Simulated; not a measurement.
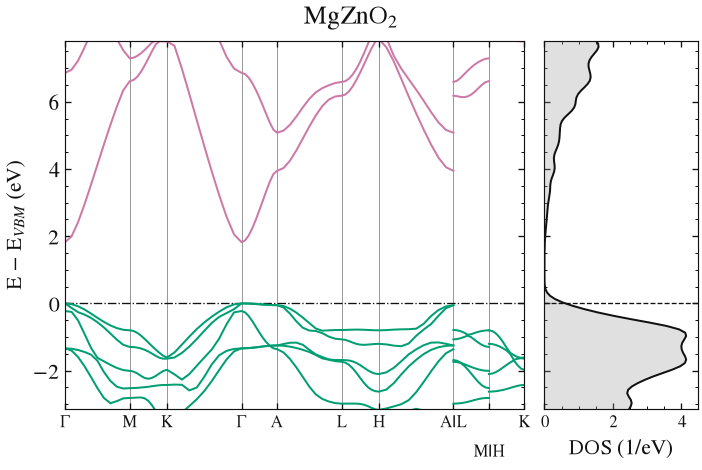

Band structure and density of states. Energies are counted from the top of the valence band. The DOS curve is built from the levels of the k mesh with Gaussians 0.55 eV wide, which also blur the band edges; ripples of that width can come from the mesh.

System: MgZnO$_{2}$, space group P3m1 (No. 156), 4 atoms in the cell, relaxed with r2SCAN; a = 3.261 Å, c = 5.129 Å (hexagonal axes).

PBE, built-in PAW set, no spin polarisation, no spin-orbit coupling, 12×12×6 k mesh, 420 eV cutoff.

Is there a gap? Give its size, its kind and where the band edges lie.

Answer. The bands leave a gap. The gap along this path is 1.82 eV and direct: both edges lie at Γ. At A the top valence band lies only 0.05 eV lower.

What are the direct gaps at L, A and Γ?

Answer. The direct gaps are 6.97 eV at L, 4.00 eV at A and 1.82 eV at Γ.

LDA, GGA and most meta-GGA functionals understate gaps. The cell is at 5 GPa in this functional. The cell comes from a database of computed structures, and whether it is the stable form of this composition wasn't checked.

Run time: the PBE band structure behind this (4 atoms in its input) took 7.2 s (wall time) on 2 threads of Arm Neoverse V2, with a peak memory of 0.39 GiB. Launch command: `dft run input.yaml --threads 2 --pin off --max-ram 2211MiB --backend cpu --events-out ev --progress --plain --runs-dir out`. The host was shared, so the time is rough. The program was a development build.
